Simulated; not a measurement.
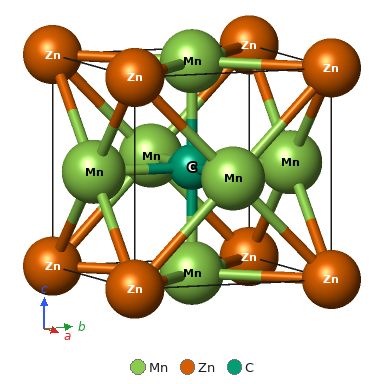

System: Mn₃ZnC, space group Pm-3m (No. 221). The picture shows the cell.

Starting cell:
```xyz
5
Lattice="3.8755 0.0000 0.0000 0.0000 3.8755 0.0000 0.0000 0.0000 3.8755" Properties=species:S:1:pos:R:3 pbc="T T T"
Mn    0.0000    1.9378    1.9378
Mn    1.9378    1.9378    0.0000
Mn    1.9378    0.0000    1.9378
Zn    0.0000    0.0000    0.0000
C     1.9378    1.9378    1.9378
```

Input of one of the runs behind the figure:
```
crystal:
  lattice:
    - [3.875537, 0.0, 0.0]
    - [0.0, 3.875537, 0.0]
    - [0.0, 0.0, 7.751074]
  atoms:
    - { symbol: Mn, position: [0.0, 0.5, 0.25], spin: 4.0 }
    - { symbol: Mn, position: [0.5, 0.5, 0.0], spin: 4.0 }
    - { symbol: Mn, position: [0.5, 0.0, 0.25], spin: 4.0 }
    - { symbol: Zn, position: [0.0, 0.0, 0.0] }
    - { symbol: C, position: [0.5, 0.5, 0.25] }
    - { symbol: Mn, position: [0.0, 0.5, 0.75], spin: -4.0 }
    - { symbol: Mn, position: [0.5, 0.5, 0.5], spin: -4.0 }
    - { symbol: Mn, position: [0.5, 0.0, 0.75], spin: -4.0 }
    - { symbol: Zn, position: [0.0, 0.0, 0.5] }
    - { symbol: C, position: [0.5, 0.5, 0.75] }
basis:
  ecutwfc: 420
kpoints:
  mp_grid: { grid: [10, 10, 5] }
hamiltonian:
  xc: pbe
scf:
  occupations: { method: gaussian, width: 0.1 }
  lower_state_search: "off"
output:
  forces: true
  stress: true
  eigenvalues: true
  populations: true
  write_density: true
  write_potential: true
  elf: true
  volumetric_format: npy
magnetization:
  spin_polarized: true
```

Launched with:
```bash
dft run input.yaml --threads 1 --pin off --max-ram 2560MiB --backend cpu --events-out ev --progress --plain --runs-dir out
```

Calculation: several magnetic starts of one crystal ranked at fixed atoms, signs over the magnetic atoms (u up, d down), a propagation vector with a half doubling the cell with reversed moments; plane-wave DFT of a periodic cell. Level: PBE.

```csv
setting,value
cell charge,0 e
exact exchange fraction,0
dispersion correction,none
potentials,PAW default
wave cutoff,420 eV
k mesh,10x10x10
occupation rule,Gaussian
occupation width,0.1 eV
```

The k mesh is that of the cell as given; doubled cells use half as many points along the doubled vectors; key: 1 = non-magnetic; 2 = ferromagnetic; 3 = parallel large; 4 = ferrimagnetic (signs uud); 5 = antiferromagnetic doubled q=(0 0 1/2); 6 = antiferromagnetic doubled q=(0 1/2 1/2); 7 = antiferromagnetic doubled q=(1/2 1/2 1/2); 8 = parallel small.

Describe the result: the energy above the lowest of each magnetic start.

Among these starts the lowest are no. 2, no. 3 and no. 8, which are equal within what the calculation resolves; the next, no. 6, is 27 meV/atom higher.

```
magnetic start  energy above the lowest (meV/atom)  largest site moment (μB)        final order
         no. 1                                 182                     0.000       non-magnetic
         no. 2                                   0                     2.107      ferromagnetic
         no. 3                                   0                     2.107      ferromagnetic
         no. 4                                  43                     2.171      ferrimagnetic
         no. 5                                  33                     1.892  antiferromagnetic
         no. 6                                  27                     2.246  antiferromagnetic
         no. 7                                  35                     1.690  antiferromagnetic
         no. 8                                   0                     2.107      ferromagnetic
```

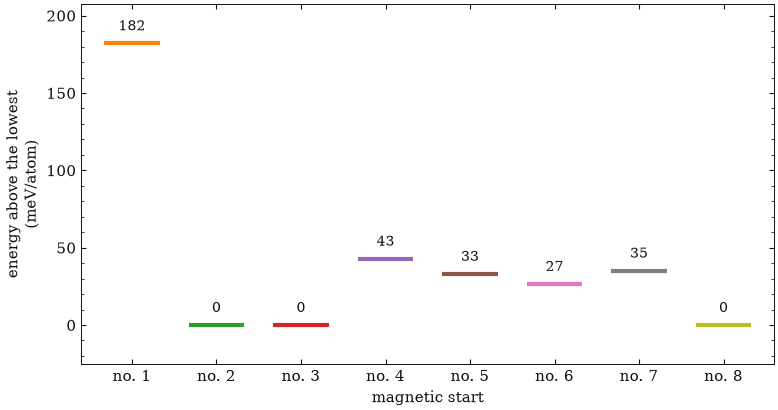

Run times: 8 timed runs behind this (PBE single point; inputs of 5 to 10 atoms) took 5 s to 4.4 min of wall time each (median 44 s), on one thread of AMD EPYC 7B13 (Zen 3). The hosts were shared with other jobs. The program was a development build.
